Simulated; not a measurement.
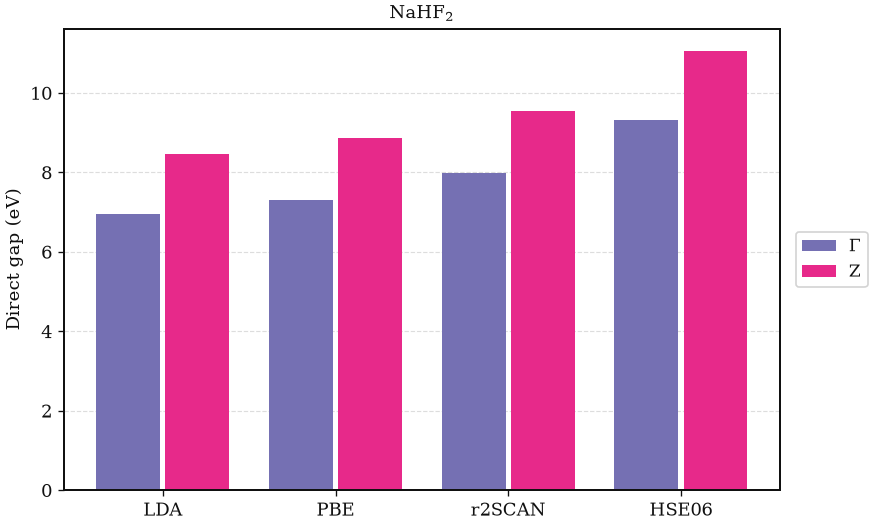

Direct gap at each named k point, by several methods on one cell of NaHF₂, space group R-3m (No. 166), 4 atoms in the primitive cell, relaxed with r2SCAN+rVV10; a = 3.395 Å, c = 13.708 Å (hexagonal axes). All runs are without spin-orbit coupling and carry no moments. The names follow the standardised cell of this lattice; in reduced coordinates of the cell that was run, Z is (0.5, 0.5, 0.5). The cell is at 4 GPa in PBE. In some of the methods the smallest gap is indirect or lies off these points.

| method | program | Γ (eV) | Z (eV) |
| --- | --- | --- | --- |
| LDA | unnamed code | 6.96 | 8.47 |
| PBE | unnamed code | 7.31 | 8.87 |
| r2SCAN | unnamed code | 7.97 | 9.53 |
| HSE06 | unnamed code | 9.31 | 11.06 |

> Estimate the PBE0 values. It was run as: PBE0, built-in PAW set, 6×6×6 k mesh, 420 eV cutoff, fixed occupations.

PBE0 keeps the long-range exact exchange that HSE06 screens off, so it lies above HSE06, here by 0.78 eV at Γ. PBE0 gives 10.09 eV at Γ and 11.85 eV at Z, which is +2.78 eV from PBE at Γ.

> Does PBE0 open these direct gaps by one amount over PBE?

The shifts are +2.78 eV at Γ and +2.98 eV at Z, and at points that aren't plotted +2.96 eV (L) and +3.04 eV (F): over the named points that both runs hold, a spread of 0.26 eV on a mean of 2.94 eV, so one shift describes them only roughly.

> How do the methods rank at Γ?

From low to high: LDA 6.96, PBE 7.31, r2SCAN 7.97, HSE06 9.31, PBE0 10.09 eV.

Settings. LDA: built-in PAW set, 8×8×8 k mesh, 420 eV cutoff, fixed occupations. PBE: built-in PAW set, 8×8×8 k mesh, 420 eV cutoff, Fermi-Dirac smearing of 0.02 eV. r2SCAN: built-in PAW set, 8×8×8 k mesh, 500 eV cutoff, fixed occupations. HSE06: built-in PAW set, 6×6×6 k mesh, 420 eV cutoff, fixed occupations.

These are five of the 8 methods that were run on this cell. LDA, r2SCAN, HSE06 and PBE0: the PAW data sets were made with another functional. LDA, GGA and most meta-GGA functionals understate gaps. Over all k points computed the smallest gap is 6.77 eV in LDA, 7.14 eV in PBE and 7.88 eV in r2SCAN, from the valence top at Z to the conduction bottom at Γ. The names follow the standardised cell of this lattice; in reduced coordinates of the cell that was run, L is (0.5, 0, 0) and F is (0.5, 0, 0.5).

Wall time of the runs with 4 atoms in the input: PBE single point, 0.95 s on 4 threads; r2SCAN single point, 2.4 s on 4 threads; LDA single point, 3.4 s on 2 threads; HSE06 single point, 34 s on 4 threads; PBE0 single point, 2.2 min on 2 threads. They ran on Arm Neoverse V1 (where recorded). Launch command of the longest: `dft run input.yaml --threads 2 --pin off --max-ram 2211MiB --backend cpu --events-out ev --progress --plain --runs-dir out`. Each time covers all that its run computed. Some hosts were shared, and the program was a development build.
